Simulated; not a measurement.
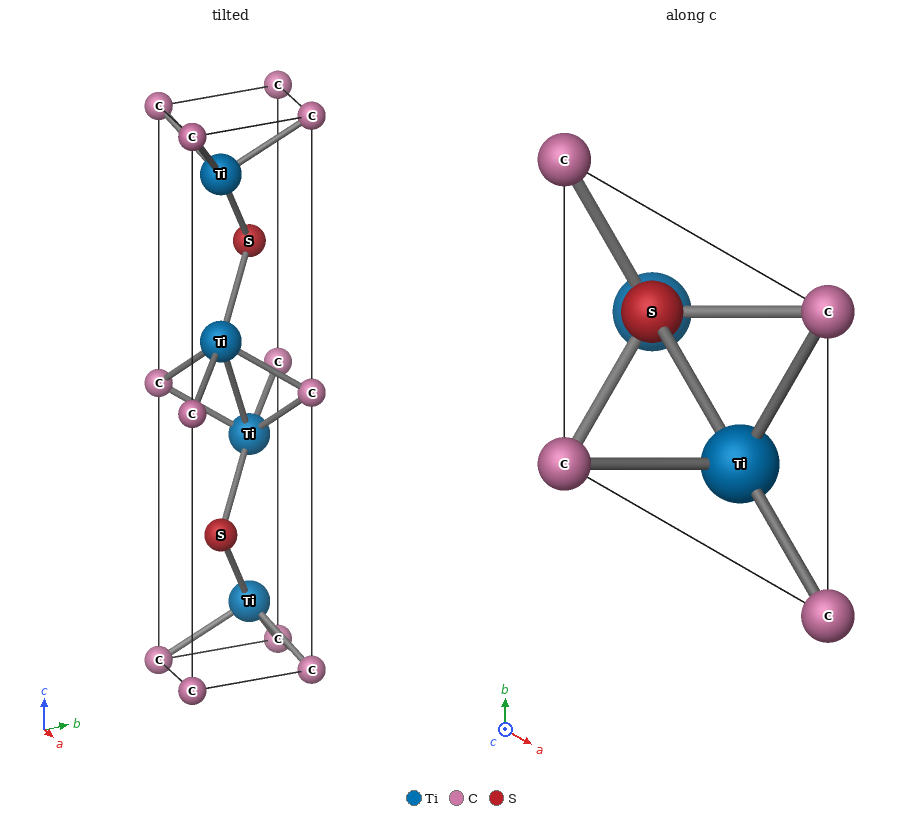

Structure drawing (ball-and-stick), viewed slightly off an axis and along the c axis. The wireframe shows the conventional unit cell. Cell: a = 3.20 Å, b = 3.20 Å, c = 11.26 Å, α = 90.00°, β = 90.00°, γ = 120.00°.

Provenance: a structure as deposited in the Crystallography Open Database. Earlier steps of the study may have refined or changed the cell and positions. A calculation with the program used it as input.

Q: Characterise what is shown.

A: The solid is Ti2CS. It is primitive hexagonal, space group P6_3/mmc (No. 194). With Z = 2, the cell contains 4 Ti, 2 C, 2 S. Numbers of contacts at bonding distance: Ti 9, C 6 and S 6. Not all metal-metal contacts are counted.

The calculation used DFT PBE, scalar-relativistic, plane waves, PAW, with a kinetic-energy cutoff of 420 eV, a 12×12×4 mesh of k-points, Gaussian smearing of 0.1 eV, no spin polarisation.

Q: Predict the gap.

A: A metal: bands cross the Fermi level.

Q: What charge does Bader's analysis assign to each element?

A: Ti +1.57 e; C -1.91 e; S -1.22 e.

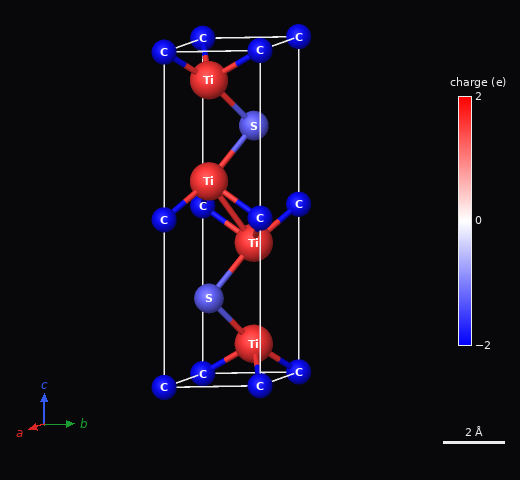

The atoms coloured by those charges. The run's cell of 8 atoms is drawn.

Q: Is this the optimised geometry for these settings?

A: Yes. All forces vanish to within 0.01 eV/Å. The pressure is 0.0 GPa, close to zero.

Cost: the PBE single point behind this (8 atoms in its input) took 60 s on 2 threads of Arm Neoverse V2, with a peak memory of 0.71 GiB. The command was `dft run input.yaml --threads 2 --pin off --max-ram 5120MiB --backend cpu --events-out ev --progress --plain --runs-dir out`. The host was shared, and the program was a development build.
